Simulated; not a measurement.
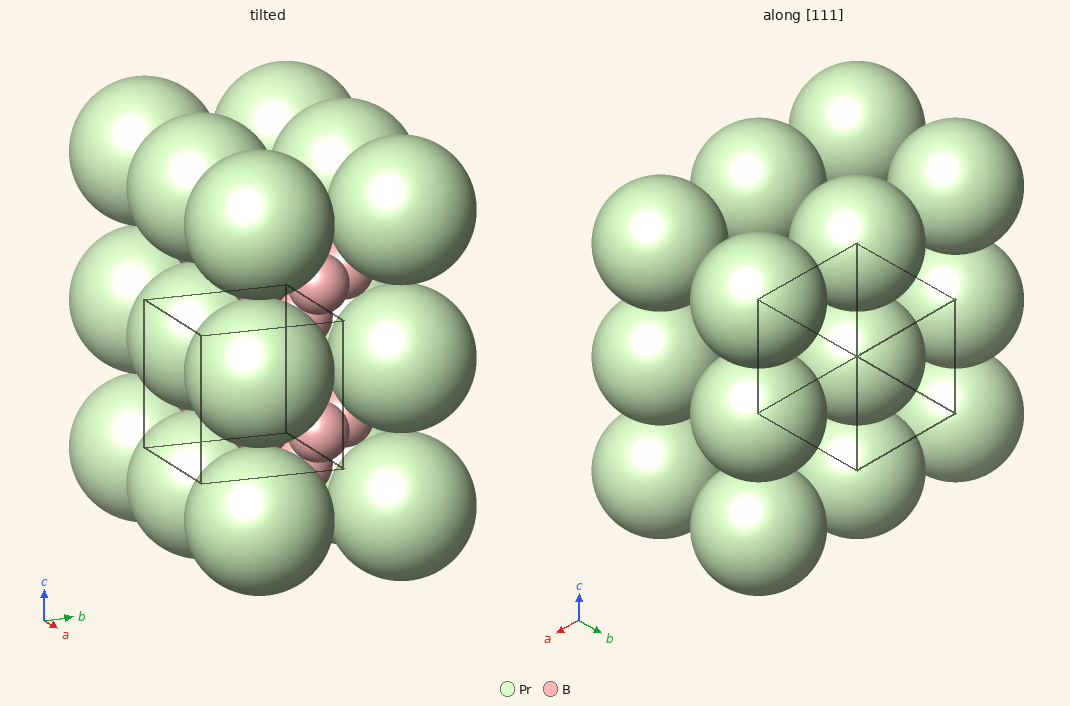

We look at a space-filling model of the crystal slightly off an axis and along [111]. The structure is repeated 2×1×2 times; solid lines mark one conventional unit cell.

The structure is one of PrB₆. Its lattice is primitive cubic, its space group Pm-3m (No. 221). This arrangement goes by the name CaB₆ type. Atoms per cell: 7 (1 Pr, 6 B). The Pr atoms are each bonded to 24 B. Each B atom is coordinated by five B and four Pr.

The structure comes from a structure as deposited in the Crystallography Open Database. Earlier steps of the study may have refined or changed the cell and positions. It was run through an electronic-structure code as a DFT input.

At this level of theory the cell isn't at rest (compressed, at 8 GPa), so its distances can differ from those at equilibrium, the more so the softer the solid.

Timing: the run behind this (7 atoms in its input) needed 46 s on 2 threads (processor not recorded). The program was a development build.
